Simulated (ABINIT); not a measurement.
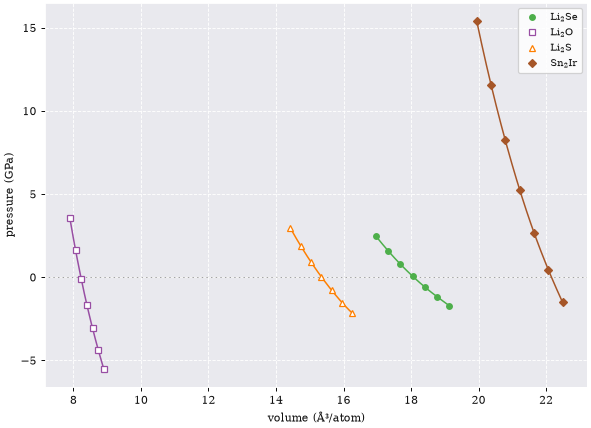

The picture above shows the pressure against volume, with one curve for each compound, for Li₂O, Li₂S, Li₂Se and Sn₂Ir (all in space group Fm-3m (No. 225)).

Computed with ABINIT 10.8.3: plane-wave DFT, no spin polarisation; energies at scaled volumes of the given cell, shape and fractions fixed, counted from the fit's minimum, third-order Birch-Murnaghan fit. Level: PBE.

| setting | value |
| --- | --- |
| occupations | Fermi–Dirac |
| smearing width | 0.05 eV |
| potentials | JTH PAW PBE v2.0 |

Settings that differ: Li2Se: wave cutoff 408 eV, k mesh 8×8×8; Li2O: wave cutoff 626 eV, k mesh 10×10×10; Li2S: wave cutoff 544 eV, k mesh 8×8×8; Sn2Ir: wave cutoff 599 eV, k mesh 7×7×7.

**Order the curves by fitted equilibrium volume, smallest first.**

Li₂O 8.298, Li₂S 15.523, Li₂Se 18.118, Sn₂Ir 22.162 Å³/atom.

**Order the curves by fitted bulk modulus, smallest first.**

Li₂Se 33.4, Li₂S 40.0, Li₂O 79.6, Sn₂Ir 106.6 GPa.

**For Li₂Se: what does the pressure do across the range?**

It falls from 2.46 GPa at volume 16.96 Å³/atom to −1.71 GPa at 19.13 Å³/atom, and changes sign near 18.08 Å³/atom.

Keep in mind: pressures at fixed basis lie under the slope of the energies.

Time and hardware: 4 timed runs behind this (PBE equation of state; inputs of 3 atoms) needed 64 s to 6.1 min of wall time each, on one thread of Arm Neoverse V1. Launch command: `abinit run.abi > log 2>&1`. The hosts were shared, so the times are rough.
